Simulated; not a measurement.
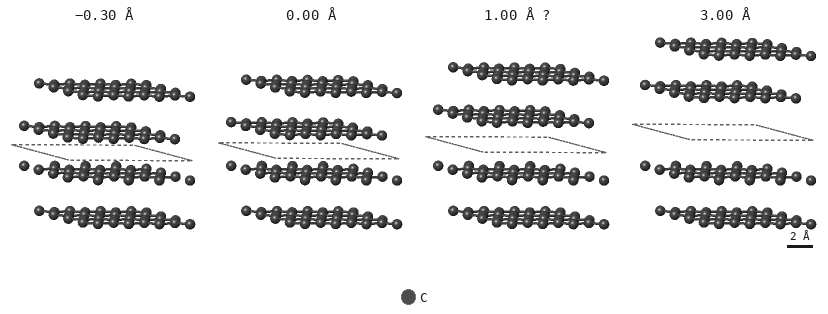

Energy scan for solid C (C2/m), in which the crystal is pulled apart rigidly along the normal of the (0 0 1) plane of the conventional cell, at a cut between a plane of C below and one of C above, 3.53 Å apart. One cut stands in each cell, which starts 10.6 Å high; nothing is relaxed, and the dashed outline marks the cut. Style: ball-and-stick. Shown: the layers on both sides of the cut, from the side, nearly along the cut plane.

Computed with DFT r2SCAN, scalar-relativistic, plane waves, PAW. Settings: plane-wave cutoff 500 eV; k-point mesh 12 × 12 × 3; occupations gaussian; smearing width 0.05 eV; no spin polarisation. Energies (free energies at the smearing named) are counted from the relaxed crystal.

```csv
opening (Å),ΔE per area (J/m²)
−0.30,0.034
−0.15,0.004
0.00,0.000
0.25,0.018
0.50,0.045
0.75,0.070
1.00,?
1.50,0.108
3.00,0.120
```

Estimate the missing energy from the other rows, and compare with the calculation.

Answer. A straight line between the two neighbours gives 0.083 J/m². A cubic through the four nearest rows (0.50, 0.75, 1.50, 3.00) gives, with Lagrange weights, (−0.4000)(0.045) + (1.1852)(0.070) + (0.2222)(0.108) + (−0.0074)(0.120) = 0.088 J/m². The calculation gives 0.088 J/m², so the cubic is right to the digits shown and the straight line 0.005 J/m² too low, as the curve bends downwards here.

The whole profile:

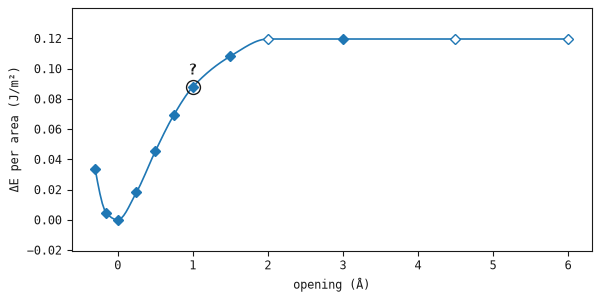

Limits of the set-up: without a dispersion correction the spacing of layers or molecules that only dispersion holds together is unreliable.

Time and hardware: 9 of the runs behind this (r2SCAN single point; inputs of 6 atoms) took 8.2 to 11 s of wall time each (median 9.9 s), on 2 threads of Arm Neoverse V1. Launch command: `dft run input.yaml --threads 2 --pin off --max-ram 5120MiB --backend cpu --events-out ev --progress --plain --runs-dir out`. The hosts were shared with other jobs. The program was a development build.
